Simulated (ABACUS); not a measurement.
Electronic-structure run, with input and output: CaF$_{2}$

CaF$_{2}$ (Fm-3m, 3 atoms in the cell), computed with Kohn-Sham DFT of a periodic cell, B86bPBE, PseudoDojo NC SR 0.5 PBE stringent, no spin polarisation (ABACUS 3.10.1).

The structure derives from an entry of the Crystallography Open Database. It belongs to a series of runs on one base structure; here: bands on the converged density.

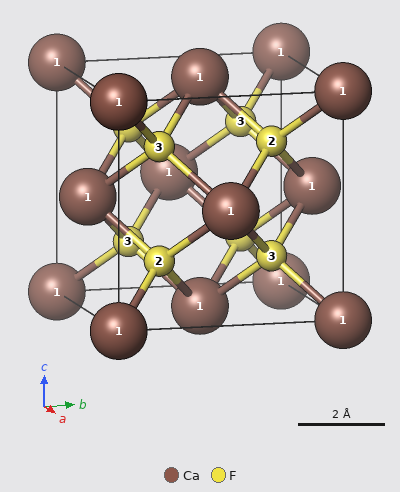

Figure 1. The structure as given in the input (ball-and-stick view of the cell 4 times as large as that of the calculation, set on its symmetry axes, seen slightly off an axis; atoms are numbered from 1 in the order of the input). Near neighbours in the crystal (not all of them lie inside the picture): Ca has 8 F at 2.37 Å; F has 4 Ca at 2.37 Å.

### Results in brief

```tsv
quantity	value
outcome	converged
space group (tolerance 0.01 Å)	Fm-3m (225)
electrons treated	24
Fermi energy of the self-consistent step	7.913 eV
gap on the band path	7.37 eV
hardware	4 threads of Intel Xeon @ 2.90GHz (Ice Lake), 16 GiB of memory available, shared host
wall time	12 s (CPU time 47 s)
peak memory	0.44 GiB
```

### The input
```
INPUT_PARAMETERS
suffix              CaF2
calculation         nscf
basis_type          pw
pseudo_dir          ./
symmetry            -1
dft_functional      GGA_X_B86_MGC+GGA_C_PBE
ecutwfc             84.0
pseudo_rcut         10
nspin               1
nbands              22
ks_solver           dav
smearing_method     fd
smearing_sigma      0.00367493
scf_thr             1e-08
scf_nmax            100
mixing_type         broyden
mixing_beta         0.7
init_chg            file
pw_diag_thr         1e-07
out_band            1
kpar                4
```

### File STRU
```
ATOMIC_SPECIES
Ca 40.0780 Ca.upf
F 18.9984 F.upf

LATTICE_CONSTANT
1.8897261246

LATTICE_VECTORS
0.0000000000 2.7310000000 2.7310000000
2.7310000000 0.0000000000 2.7310000000
2.7310000000 2.7310000000 0.0000000000

ATOMIC_POSITIONS
Direct

Ca
0.0
1
0.0000000000 0.0000000000 0.0000000000 1 1 1

F
0.0
2
0.7500000000 0.7500000000 0.7500000000 1 1 1
0.2500000000 0.2500000000 0.2500000000 1 1 1
```

### File KPT
```
K_POINTS
12
Line
0.00000000 0.00000000 0.00000000 10 // G
0.50000000 0.00000000 0.50000000 10 // X
0.50000000 0.25000000 0.75000000 10 // W
0.37500000 0.37500000 0.75000000 10 // K
0.00000000 0.00000000 0.00000000 10 // G
0.50000000 0.50000000 0.50000000 10 // L
0.62500000 0.25000000 0.62500000 10 // U
0.50000000 0.25000000 0.75000000 10 // W
0.50000000 0.50000000 0.50000000 10 // L
0.37500000 0.37500000 0.75000000 1 // K
0.62500000 0.25000000 0.62500000 10 // U
0.50000000 0.00000000 0.50000000 1 // X
```

Launched with:
```bash
OMP_NUM_THREADS=1 mpirun -np 4 abacus > log
```

### Log
```
ABACUS v3.10.1

               Atomic-orbital Based Ab-initio Computation at UStc

 ------------------------------------------------------------------------------------

 READING GENERAL INFORMATION
                           global_out_dir = OUT.CaF2/
                           global_in_card = INPUT
                               pseudo_dir = ./
                              orbital_dir =
                                    DSIZE = 4
                                    GSIZE = 1

 READING UNITCELL INFORMATION
                                    ntype = 2
                  lattice constant (Bohr) = 1.88973
              lattice constant (Angstrom) = 1

 READING ATOM TYPE 1
                               atom label = Ca
                      L=0, number of zeta = 1
                      L=1, number of zeta = 1
                      L=2, number of zeta = 1
             number of atom for this type = 1

 READING ATOM TYPE 2
                               atom label = F
                      L=0, number of zeta = 1
                      L=1, number of zeta = 1
                      L=2, number of zeta = 1
             number of atom for this type = 2

                        TOTAL ATOM NUMBER = 3
DIRECT COORDINATES
    atom                   x                   y                   z     mag                  vx                  vy                  vz
taud_Ca1            0.0000000000        0.0000000000        0.0000000000  0.0000        0.0000000000        0.0000000000        0.0000000000
taud_F1            0.7500000000        0.7500000000        0.7500000000  0.0000        0.0000000000        0.0000000000        0.0000000000
taud_F2            0.2500000000        0.2500000000        0.2500000000  0.0000        0.0000000000        0.0000000000        0.0000000000

                          Volume (Bohr^3) = 274.911
                             Volume (A^3) = 40.7375

 Lattice vectors: (Cartesian coordinate: in unit of a_0)
                   +0              +2.731              +2.731
               +2.731                  +0              +2.731
               +2.731              +2.731                  +0
 Reciprocal vectors: (Cartesian coordinate: in unit of 2 pi/a_0)
            -0.183083           +0.183083           +0.183083
            +0.183083           -0.183083           +0.183083
            +0.183083           +0.183083           -0.183083
 The esolver type has been set to : ksdft_pw

                PAO radial cut off (Bohr) = 10

 Read in pseudopotential file is Ca.upf
                     pseudopotential type = NC
          exchange-correlation functional = PBE
                 nonlocal core correction = 1
                        valence electrons = 10
                                     lmax = 2
                           number of zeta = 3
                     number of projectors = 6
                           L of projector = 0
                           L of projector = 0
                           L of projector = 1
                           L of projector = 1
                           L of projector = 2
                           L of projector = 2
 XC functional updated to : GGA_X_B86_MGC+GGA_C_PBE
          exchange-correlation functional = GGA_X_B86_MGC+GGA_C_PBE
                PAO radial cut off (Bohr) = 10

 Read in pseudopotential file is F.upf
                     pseudopotential type = NC
          exchange-correlation functional = PBE
                 nonlocal core correction = 1
                        valence electrons = 7
                                     lmax = 2
                           number of zeta = 2
                     number of projectors = 5
                           L of projector = 0
                           L of projector = 0
                           L of projector = 1
                           L of projector = 1
                           L of projector = 2
 XC functional updated to : GGA_X_B86_MGC+GGA_C_PBE
          exchange-correlation functional = GGA_X_B86_MGC+GGA_C_PBE
     initial pseudo atomic orbital number = 13

 SETUP THE ELECTRONS NUMBER
            electron number of element Ca = 10
      total electron number of element Ca = 10
             electron number of element F = 7
       total electron number of element F = 14
            AUTOSET number of electrons:  = 24
                           occupied bands = 12
                                   NBANDS = 22
                                   NLOCAL = 27

%%%%%%%%%%%%%%%%%%%%%%%%%%%%%%%%%%%%%%%%%%%%%%%%%%%%%%%%%%%%%%%%%%%%%%%%%%%%%%%%%%%%%%%%%%%%%%%%%%%%%%%%%%
 Warning: the number of valence electrons in pseudopotential > 2 for Ca: [Ar] 4s2
 Pseudopotentials with additional electrons can yield (more) accurate outcomes, but may be less efficient.
 If you're confident that your chosen pseudopotential is appropriate, you can safely ignore this warning.
%%%%%%%%%%%%%%%%%%%%%%%%%%%%%%%%%%%%%%%%%%%%%%%%%%%%%%%%%%%%%%%%%%%%%%%%%%%%%%%%%%%%%%%%%%%%%%%%%%%%%%%%%%

 SETUP THE PLANE WAVE BASIS
 energy cutoff for charge/potential (unit:Ry) = 336
            fft grid for charge/potential = [ 45, 45, 45 ]
                        fft grid division = [ 1, 1, 1 ]
        big fft grid for charge/potential = [ 45, 45, 45 ]
                                     nbxx = 91125
                                     nrxx = 91125

 SETUP PLANE WAVES FOR CHARGE/POTENTIAL
                    number of plane waves = 28571
                         number of sticks = 1237

 PARALLEL PW FOR CHARGE/POTENTIAL
     PROC   COLUMNS(POT)             PW
        1           1237          28571
 --------------- sum -------------------
        1           1237          28571
                            number of |g| = 304
                                  max |g| = 30.3016
                                  min |g| = 0

----------- Double Check Mixing Parameters Begin ------------
mixing_type: broyden
mixing_beta: 0.7
mixing_gg0: 1
mixing_gg0_min: 0.1
mixing_ndim: 8
----------- Double Check Mixing Parameters End ------------

 SETUP K-POINTS
                                    nspin = 1
                                   nkstot = 102
K-POINTS DIRECT COORDINATES
 KPOINTS    DIRECT_X    DIRECT_Y    DIRECT_Z  WEIGHT
       1  0.00000000  0.00000000  0.00000000  1.0000
       2  0.05000000  0.00000000  0.05000000  1.0000
       3  0.10000000  0.00000000  0.10000000  1.0000
       4  0.15000000  0.00000000  0.15000000  1.0000
       5  0.20000000  0.00000000  0.20000000  1.0000
       6  0.25000000  0.00000000  0.25000000  1.0000
       7  0.30000000  0.00000000  0.30000000  1.0000
       8  0.35000000  0.00000000  0.35000000  1.0000
       9  0.40000000  0.00000000  0.40000000  1.0000
      10  0.45000000  0.00000000  0.45000000  1.0000
      11  0.50000000  0.00000000  0.50000000  1.0000
      12  0.50000000  0.02500000  0.52500000  1.0000
      13  0.50000000  0.05000000  0.55000000  1.0000
      14  0.50000000  0.07500000  0.57500000  1.0000
      15  0.50000000  0.10000000  0.60000000  1.0000
      16  0.50000000  0.12500000  0.62500000  1.0000
      17  0.50000000  0.15000000  0.65000000  1.0000
      18  0.50000000  0.17500000  0.67500000  1.0000
      19  0.50000000  0.20000000  0.70000000  1.0000
      20  0.50000000  0.22500000  0.72500000  1.0000
      21  0.50000000  0.25000000  0.75000000  1.0000
      22  0.48750000  0.26250000  0.75000000  1.0000
      23  0.47500000  0.27500000  0.75000000  1.0000
      24  0.46250000  0.28750000  0.75000000  1.0000
      25  0.45000000  0.30000000  0.75000000  1.0000
      26  0.43750000  0.31250000  0.75000000  1.0000
      27  0.42500000  0.32500000  0.75000000  1.0000
      28  0.41250000  0.33750000  0.75000000  1.0000
      29  0.40000000  0.35000000  0.75000000  1.0000
      30  0.38750000  0.36250000  0.75000000  1.0000
[... 72 further k points ...]

           k-point number in this process = 26
       minimum distributed K point number = 25

[... K-POINTS CARTESIAN COORDINATES: 26 rows ...]

[... K-POINTS DIRECT COORDINATES: 26 rows ...]

 SETUP PLANE WAVES FOR WAVE FUNCTIONS
     energy cutoff for wavefunc (unit:Ry) = 84
              fft grid for wave functions = [ 45, 45, 45 ]
                    number of plane waves = 4477
                         number of sticks = 361

 PARALLEL PW FOR WAVE FUNCTIONS
     PROC   COLUMNS(POT)             PW
        1            361           4477
 --------------- sum -------------------
        1            361           4477

 SETUP NONLOCAL PSEUDOPOTENTIALS IN PLANE WAVE BASIS
 Ca non-local projectors:
 projector 1 L=0
 projector 2 L=0
 projector 3 L=1
 projector 4 L=1
 projector 5 L=2
 projector 6 L=2
 F non-local projectors:
 projector 1 L=0
 projector 2 L=0
 projector 3 L=1
 projector 4 L=1
 projector 5 L=2
      TOTAL NUMBER OF NONLOCAL PROJECTORS = 44

 Init Non-Local PseudoPotential table :
 Init Non-Local-Pseudopotential done.

                                     npwx = 3599

 Make real space PAO into reciprocal space.
       max mesh points in Pseudopotential = 1001
     dq(describe PAO in reciprocal space) = 0.01
                                    max q = 1104

 number of pseudo atomic orbitals for Ca is 3
WARNING: norm of atomic wavefunction # 3 of atomic type Ca is 0.998766, renormalized

 number of pseudo atomic orbitals for F is 2

 -------------------------------------------
 NONSELF-CONSISTENT
 -------------------------------------------
                                 init_chg = file
 try to read charge from file
 Read in the charge density: OUT.CaF2//CaF2-CHARGE-DENSITY.restart

 PW ALGORITHM --------------- ION=   1  ELEC=   1--------------------------------
 k(1/102) Iter steps (avg)=11 threshold=1e-07
 k(2/102) Iter steps (avg)=16 threshold=1e-07
 k(3/102) Iter steps (avg)=19 threshold=1e-07
 k(4/102) Iter steps (avg)=14 threshold=1e-07
 k(5/102) Iter steps (avg)=13 threshold=1e-07
 k(6/102) Iter steps (avg)=12 threshold=1e-07
 k(7/102) Iter steps (avg)=11 threshold=1e-07
 k(8/102) Iter steps (avg)=11 threshold=1e-07
 k(9/102) Iter steps (avg)=11 threshold=1e-07
 k(10/102) Iter steps (avg)=11 threshold=1e-07
 k(11/102) Iter steps (avg)=11 threshold=1e-07
 k(12/102) Iter steps (avg)=12 threshold=1e-07
 k(13/102) Iter steps (avg)=12 threshold=1e-07
 k(14/102) Iter steps (avg)=12 threshold=1e-07
 k(15/102) Iter steps (avg)=13 threshold=1e-07
 k(16/102) Iter steps (avg)=13 threshold=1e-07
 k(17/102) Iter steps (avg)=13 threshold=1e-07
 k(18/102) Iter steps (avg)=12 threshold=1e-07
 k(19/102) Iter steps (avg)=14 threshold=1e-07
 k(20/102) Iter steps (avg)=18 threshold=1e-07
 k(21/102) Iter steps (avg)=19 threshold=1e-07
 k(22/102) Iter steps (avg)=16 threshold=1e-07
 k(23/102) Iter steps (avg)=15 threshold=1e-07
 k(24/102) Iter steps (avg)=15 threshold=1e-07
 k(25/102) Iter steps (avg)=13 threshold=1e-07
 k(26/102) Iter steps (avg)=13 threshold=1e-07
[... levels at 26 k points of this process ...]

 Density error is 0.00000000000
                          Error Threshold = 1.00000000000e-07
----------------------------------------------------------
     Energy           Rydberg                 eV
----------------------------------------------------------
 E_KohnSham     -176.7257644581      -2404.4773800354
 E_KS(sigma->0) -176.7257644581      -2404.4773800354
 E_Harris       -176.7257644581      -2404.4773800354
 E_band         -13.5947223066       -184.9656860969
 E_one_elec     -64.3811882680       -875.9510044549
 E_Hartree      44.9634107946        611.7585883208
 E_xc           -37.2560096247       -506.8940156384
 E_Ewald        -120.0519773600      -1633.3909482628
 E_entropy(-TS) 0.0000000000         0.0000000000
 E_descf        0.0000000000         0.0000000000
 E_exx          0.0000000000         0.0000000000
 E_Fermi        0.6012276148         8.1801213564
----------------------------------------------------------

 charge density convergence is achieved
 final etot is -2404.4773800 eV
 EFERMI = 8.1801213564 eV

 STATE ENERGY(eV) AND OCCUPATIONS    NSPIN == 1
 1/26 kpoint (Cartesian) = 0.0000 0.0000 0.0000 (3527 pws)
       1       -32.6748      0.0196078
       2       -16.4875      0.0196078
       3       -15.7184      0.0196078
       4       -13.6024      0.0196078
       5       -13.6024      0.0196078
       6       -13.6024      0.0196078
       7        1.28095      0.0196078
       8        1.28095      0.0196078
       9        1.28095      0.0196078
      10        3.11419      0.0196078
      11        3.11419      0.0196078
      12        3.11419      0.0196078
      13        10.7336    1.29676e-24
      14        12.5656    1.58619e-40
      15        12.5656    1.58603e-40
      16        14.5980    3.52502e-58
      17        14.5980    3.52502e-58
      18        14.5980    3.52502e-58
      19        20.3857        0.00000
      20        20.3857        0.00000
      21        20.3857        0.00000
      22        26.3074        0.00000

 2/26 kpoint (Cartesian) = 0.0000 0.018308 0.0000 (3595 pws)
       1       -32.6737      0.0196078
       2       -16.4975      0.0196078
       3       -15.7262      0.0196078
       4       -13.6049      0.0196078
       5       -13.6049      0.0196078
       6       -13.5848      0.0196078
       7        1.28836      0.0196078
       8        1.28836      0.0196078
       9        1.32487      0.0196078
      10        3.03841      0.0196078
      11        3.11615      0.0196078
      12        3.11615      0.0196078
      13        10.8232    2.16098e-25
      14        12.5601    1.77023e-40
      15        12.5850    1.07658e-40
      16        14.5669    6.57088e-58
      17        14.5871    4.38583e-58
      18        14.5871    4.38583e-58
      19        20.3111        0.00000
      20        20.4068        0.00000
      21        20.4068        0.00000
      22        26.5122        0.00000

 3/26 kpoint (Cartesian) = 0.0000 0.036617 0.0000 (3599 pws)
       1       -32.6706      0.0196078
       2       -16.5260      0.0196078
       3       -15.7485      0.0196078
       4       -13.6123      0.0196078
       5       -13.6123      0.0196078
       6       -13.5341      0.0196078
       7        1.31065      0.0196078
       8        1.31065      0.0196078
       9        1.45381      0.0196078
      10        2.82602      0.0196078
      11        3.12085      0.0196078
      12        3.12085      0.0196078
      13        11.0799    1.27329e-27
      14        12.5405    2.62153e-40
      15        12.6419    3.45164e-41
      16        14.4743    4.18500e-57
      17        14.5561    8.14794e-58
      18        14.5561    8.14794e-58
      19        20.1382        0.00000
      20        20.4660        0.00000
      21        20.4660        0.00000
      22        26.2153        0.00000

 4/26 kpoint (Cartesian) = 0.0000 0.054925 0.0000 (3595 pws)
       1       -32.6658      0.0196078
       2       -16.5686      0.0196078
       3       -15.7830      0.0196078
       4       -13.6236      0.0196078
       5       -13.6236      0.0196078
       6       -13.4563      0.0196078
       7        1.34778      0.0196078
       8        1.34778      0.0196078
       9        1.65925      0.0196078
      10        2.51442      0.0196078
      11        3.12507      0.0196078
      12        3.12507      0.0196078
      13        11.4679    5.42902e-31
      14        12.5075    5.07482e-40
      15        12.7324    5.64435e-42
      16        14.3232    8.60134e-56
      17        14.5100    2.05201e-57
      18        14.5100    2.05201e-57
      19        19.9643        0.00000
      20        20.5527        0.00000
      21        20.5527        0.00000
      22        25.4135        0.00000

 5/26 kpoint (Cartesian) = 0.0000 0.073233 0.0000 (3583 pws)
       1       -32.6597      0.0196078
       2       -16.6197      0.0196078
       3       -15.8260      0.0196078
       4       -13.6380      0.0196078
       5       -13.6380      0.0196078
       6       -13.3603      0.0196078
       7        1.39907      0.0196078
       8        1.39907      0.0196078
       9        1.92693      0.0196078
      10        2.14887      0.0196078
      11        3.12466      0.0196078
      12        3.12466      0.0196078
      13        11.8862    1.26439e-34
      14        12.5293    3.28245e-40
      15        12.8501    5.36207e-43
      16        14.1197    5.03323e-54
      17        14.4552    6.13464e-57
      18        14.4552    6.13464e-57
      19        19.8573        0.00000
      20        20.6520        0.00000
      21        20.6520        0.00000
      22        24.4386        0.00000

 6/26 kpoint (Cartesian) = 0.0000 0.091542 0.0000 (3591 pws)
       1       -32.6530      0.0196078
       2       -16.6733      0.0196078
       3       -15.8730      0.0196078
       4       -13.6538      0.0196078
       5       -13.6538      0.0196078
       6       -13.2558      0.0196078
       7        1.46250      0.0196078
       8        1.46250      0.0196078
       9        1.77172      0.0196078
      10        2.23677      0.0196078
      11        3.11600      0.0196078
      12        3.11600      0.0196078
      13        12.0212    8.48851e-36
      14        12.9041    1.82265e-43
      15        12.9857    3.56211e-44
      16        13.8755    6.65753e-52
      17        14.3988    1.89452e-56
      18        14.3988    1.89451e-56
      19        19.8369        0.00000
      20        20.7487        0.00000
      21        20.7487        0.00000
      22        23.3574        0.00000

[... levels at 20 further k points ...]

 --------------------------------------------
 !FINAL_ETOT_IS -2404.477380035408 eV
 --------------------------------------------

 Output bands in file: OUT.CaF2/BANDS_1.dat
```
